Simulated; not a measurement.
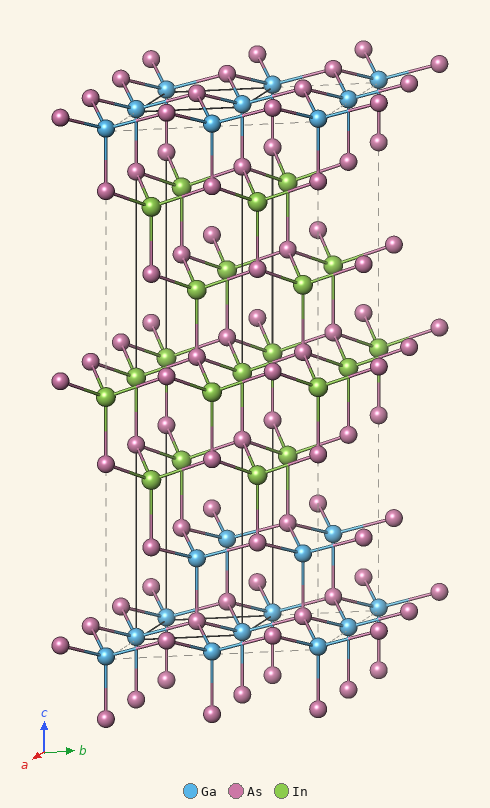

Structure drawing (ball-and-stick), viewed slightly off an axis. The structure is repeated 2×2×1 times; solid lines mark one conventional unit cell. A few atoms beyond the faces are included. Cell: a = 4.272 Å, b = 4.272 Å, c = 20.987 Å, α = 90.00°, β = 90.00°, γ = 120.00°.

Write a short crystallographic description.

The formula is In2GaAs3. It takes space group P3m1 (No. 156) on a primitive hexagonal lattice. The cell comprises 2 formula units: 4 In, 2 Ga, 6 As. Each Ga has four As in a tetrahedral arrangement at about 2.5 to 2.6 Å. Each In atom has four As in a tetrahedral arrangement at about 2.6 Å around it. With all contacts inside bonding distance counted, the coordination numbers are As 4. The bonds build a three-dimensional framework.

The structure comes from a structure based on an entry of the Crystallography Open Database. Cell shown after relaxation with DFT PBE, scalar-relativistic, plane waves, PAW.

Cost: a run of the PBE cell relaxation behind this (12 atoms in its input) needed 6.8 min (wall time) on 2 threads of Intel Xeon Platinum 8488C (Sapphire Rapids), with a peak memory of 1.4 GiB. The host was shared, and the program was a development build.
